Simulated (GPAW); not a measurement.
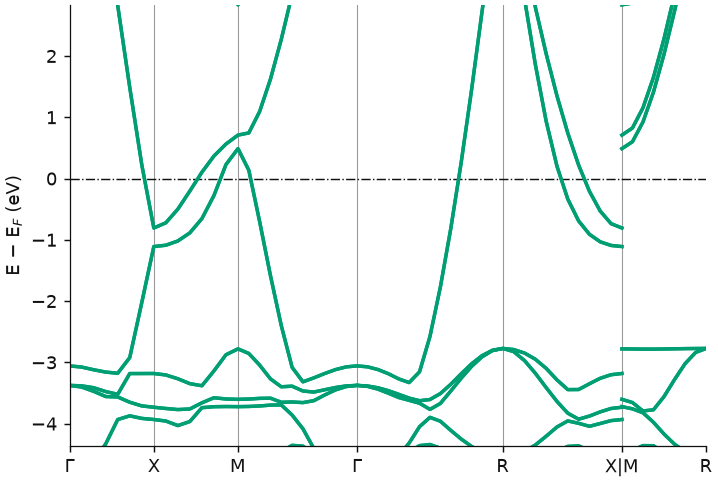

Band structure of CsCl-type LiAg, space group Pm-3m (No. 221), 2 atoms in the cell (cubic a = 3.168 Å). Level of theory: LDA, the program's PAW data sets (release 1.2.1) made for this functional, spin-orbit coupling, no magnetisation, 4×4×4 k mesh, 800 eV cutoff, Fermi-Dirac smearing of 0.05 eV; code GPAW. Energies are counted from the Fermi level.

A metal: 4 spinor bands cross the Fermi level along this path (the two partners of a degenerate pair count as two). Bands cross the Fermi level on Γ–X, X–M, M–Γ, Γ–R and R–X, and not on M–R.

The k mesh is coarse (spacing up to 0.50 Å⁻¹), so the values aren't converged. This program's spin-orbit splittings come out too wide for heavy elements. Bands are joined in order of energy, so crossings between the computed points show as kinks or gaps.

Time and hardware: the LDA band structure with spin-orbit coupling behind this (2 atoms in its input) needed 2.3 min (wall time) on 4 MPI ranks of Arm Neoverse V2. The host was shared with other jobs, which can slow a run.
